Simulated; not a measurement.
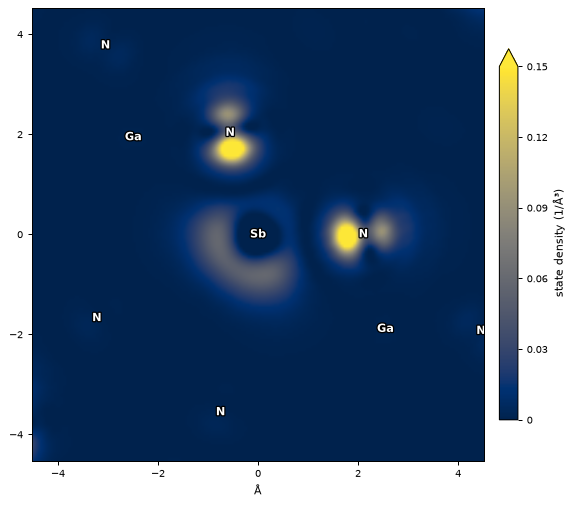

*Sb on a gallium site in AlGaN2 (48-site supercell, relaxed). Density of the Kohn–Sham states between −1.05 and −0.64 eV from the Fermi level (set midway between the highest filled and lowest empty level), scaled to one electron: a map on a plane through the defect site (centre) and two of its neighbours; periodic copies of the defect may show near the edges.*

Host space group P3m1; k mesh 2×2×2, Gaussian smearing of 0.05 eV; spin-polarised. The host cell comes from a database of computed structures, not from a measurement. Periodic copies of the defect are only 7.5 Å apart, so its states may overlap. The defect started at one place with small seeded moments; other sites and spin states weren't tried.

Computed with DFT PBE, scalar-relativistic, plane waves, PAW.

The plotted fields are those of the smooth pseudo-waves, so they aren't physical inside the PAW spheres.

**Describe this state.**

The summed density of these states is localised: about 75 % of it stands above the even share that like atoms far from the site hold, and about 45 % lies on the four atoms within 2.2 Å of the site, out of 48. The largest shares are on one N atom 2.5 Å from the site (35 %), the Sb atom at the site (20 %) and three N atoms 2.1 Å from the site (25 % together). Shares are sums over atomic cells sized by the Bader volumes. Projected on a minimal set of atomic orbitals, a measure other than the cells, its character is N 2p (65 %) and Sb 5s (15 %). The window holds 2 spin-orbitals, filled. The perfect supercell's gap on this k mesh is 2.9 eV (semilocal functionals narrow gaps, and a coarse mesh can miss the band edges).

Run times: 83 s (state densities), 21 s (perfect supercell) and 5.9 min (neutral defect), on 4 threads of Arm Neoverse N1, with other jobs on the host.
